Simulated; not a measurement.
Input of the run:

```
crystal:
  lattice:
    - [-1.7945322559, 1.7945322559, 3.6957178477]
    - [1.7945322559, -1.7945322559, 3.6957178477]
    - [1.7945322559, 1.7945322559, -3.6957178477]
  atoms:
    - { symbol: Ta, position: [0.0, 0.0, 0.0] }
    - { symbol: Ni, position: [0.75, 0.25, 0.5] }
    - { symbol: Ni, position: [0.25, 0.75, 0.5] }
    - { symbol: Ni, position: [0.5, 0.5, 0.0] }
basis:
  ecutwfc: 420
kpoints:
  mp_grid: { grid: [16, 16, 16] }
  band_path:
    path:
      - [[0.0, 0.0, 0.0], [0.0, 0.0, 0.5], [0.25, 0.25, 0.25], [0.0, 0.5, 0.0], [0.0, 0.0, 0.0], [0.5, 0.5, -0.5], [0.30894472, 0.69105528, -0.30894472]]
      - [[-0.30894472, 0.30894472, 0.30894472], [0.0, 0.0, 0.0]]
      - [[0.0, 0.0, 0.5], [-0.11788945, 0.11788945, 0.5]]
      - [[0.5, 0.5, -0.11788945], [0.5, 0.5, -0.5]]
    npoints: 14
hamiltonian:
  xc: pbesol
scf:
  occupations: { method: gaussian, width: 0.1 }
  n_extra_bands: 10
output:
  forces: true
  stress: true
  eigenvalues: true
  populations: true
  dos: { projected: true, de: 0.02, nscf_kmesh: { grid: [24, 24, 24] } }
  bader: true
  write_density: true
  write_potential: true
  elf: true
  volumetric_format: npy
```

Launched with:
```bash
dft run input.yaml --threads 1 --pin off --max-ram 2560MiB --backend cpu --events-out ev --progress --plain --runs-dir out
```

What will the density of states look like?

It is a metal. The density of states at the Fermi level is about 1.5 per eV and cell (mean within 0.25 eV), or 0.37 per atom. By projected weight, the states within 0.3 eV of the Fermi level are Ni 3d (60 %) and Ta 5d (30 %). Over the range shown, the centre of the Ni 3d weight lies 2.0 eV below the Fermi level, and about 90 % of the shell is filled.

The run has no spin polarisation, so a magnetic state may lie lower. Spin-orbit coupling is left out, which matters for Ta.

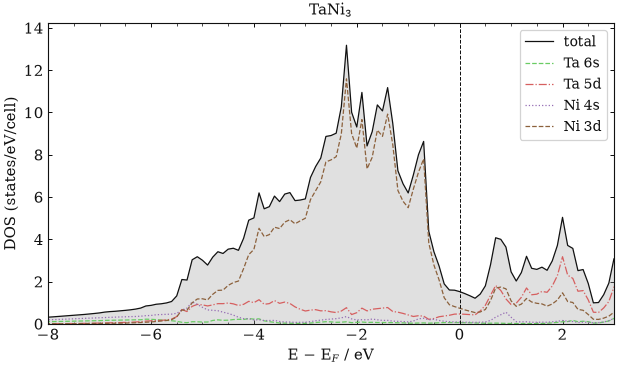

Density of states. Energies are counted from the Fermi level. The partial curves are projected on Löwdin-orthogonalised atomic shells.

A run of the PBEsol single point behind this (4 atoms in its input) took 3.1 min on one thread of Arm Neoverse V1, with a peak memory of 1.3 GiB. The host was shared, and the program was a development build.
